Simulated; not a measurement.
Input file:

```
crystal:
  lattice:
    - [0.0, 5.1084420592, 5.1084420592]
    - [5.1084420592, 0.0, 5.1084420592]
    - [5.1084420592, 5.1084420592, 0.0]
  atoms:
    - { symbol: Cs, position: [0.25, 0.25, 0.25] }
    - { symbol: Cs, position: [0.75, 0.75, 0.75] }
    - { symbol: Ge, position: [0.0, 0.0, 0.0] }
    - { symbol: Cl, position: [0.7737128995, 0.2262871005, 0.2262871005] }
    - { symbol: Cl, position: [0.2262871005, 0.7737128995, 0.2262871005] }
    - { symbol: Cl, position: [0.2262871005, 0.7737128995, 0.7737128995] }
    - { symbol: Cl, position: [0.7737128995, 0.2262871005, 0.7737128995] }
    - { symbol: Cl, position: [0.2262871005, 0.2262871005, 0.7737128995] }
    - { symbol: Cl, position: [0.7737128995, 0.7737128995, 0.2262871005] }
basis:
  ecutwfc: 420
kpoints:
  mp_grid: { grid: [6, 6, 6] }
hamiltonian:
  xc: pbesol
scf:
  occupations: { method: gaussian, width: 0.05 }
output:
  forces: true
  stress: true
  eigenvalues: true
  write_density: true
  write_potential: true
  elf: true
  volumetric_format: npy
```

Launched as:

```sh
dft run input.yaml --threads 2 --pin off --max-ram 5120MiB --backend cpu --events-out ev --progress --plain --runs-dir out
```

Below, planes, directions and counts refer to the conventional cell (a = 10.22 Å, b = 10.22 Å, c = 10.22 Å, α = 90.00°, β = 90.00°, γ = 90.00°).

Space group Fm-3m.

Theory: DFT PBEsol, scalar-relativistic, plane waves, PAW.

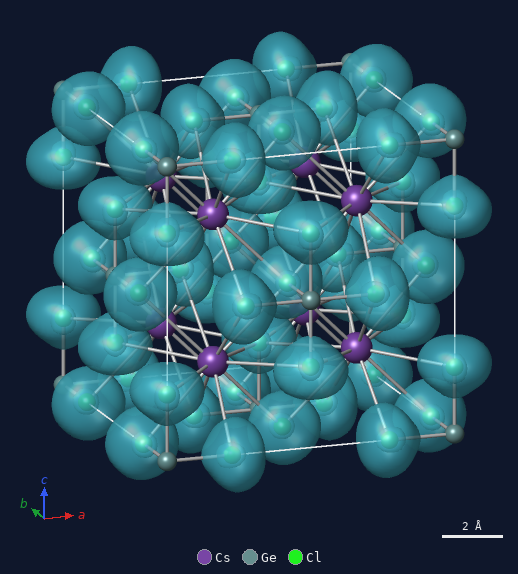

Cs2GeCl6. Isosurface of the ELF at 0.75 (cyan), seen slightly off an axis. Core shells and regions of very low density are left out. Sticks mark near contacts.

In a PAW calculation such maps are meaningful between the atoms, not at the nuclei.

Q: Identify the bonds, lone pairs and shells in this picture.

A: The ELF exceeds this value in 24 regions wrapped around Cl (the valence shell of each), counted in one cell of 36 atoms. Regions shared between cells count once. Profiles from the grid: Ge–Cl (2.31 Å): the ELF peaks at about 0.85 in the valence shell of Cl, 0.8 Å from its nucleus, and is about 0.65 at the midpoint. Cs–Cl (3.62 Å): the ELF is about 0.05 at the midpoint (a closed-shell, largely ionic contact).

Q: Metal or insulator at this level of theory?

A: It is gapped, with a Kohn–Sham gap of 2.2 eV on the k-point mesh (the band edges may lie off the mesh, which would make the gap smaller).

The PBEsol single point behind this (9 atoms in its input) took 4.2 s of wall time on 2 threads of Intel Xeon 6975P-C (Granite Rapids), with a peak memory of 0.66 GiB. The host was shared, and the program was a development build.
